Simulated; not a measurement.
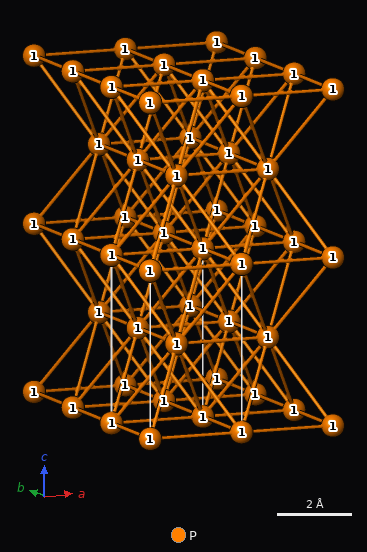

The starting point is a symmetric starting cell of P (made from another compound by putting P in place of Sb). The picture is a ball-and-stick view of the conventional cell (2 times the calculation's cell), repeated 2 × 3 × 2 with one cell outlined, seen slightly off an axis. Lengths and directions refer to the drawn axes.

The calculation used an electronic-structure code, DFT PBEsol, scalar-relativistic, plane waves, PAW. Set-up: plane-wave cutoff 420 eV; k-point mesh 22 × 22 × 22; occupations gaussian; smearing width 0.1 eV; no spin polarisation.

Change: The cell is strained by +1.4 % along c and −1.6 % across it (volume −1.8 %), the atoms keeping their fractional coordinates. No relaxation follows. The starting cell wasn't computed here and needn't be at equilibrium, so the pressure needn't be due to the change alone.

### What does the calculation give for the changed structure?

The pressure is −13.9 GPa (not all of it need come from the change, since the unchanged cell can be under pressure at this level too). The principal stresses (compression positive) are −7.1 GPa along c and −17.2 GPa across it. All forces vanish by symmetry. Among the bonded contacts that change: P–P 2.718 → 2.674 Å, P–P 3.026 → 3.032 Å. The space group stays I4/mmm (No. 139).

The changed structure in the same view:

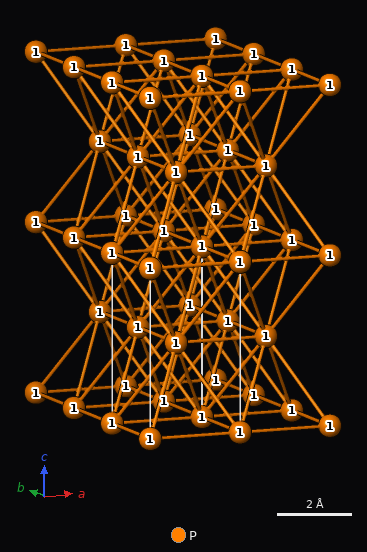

Run time: the PBEsol single point behind this needed 6 s of wall time on one thread (processor not recorded). The program was a development build.
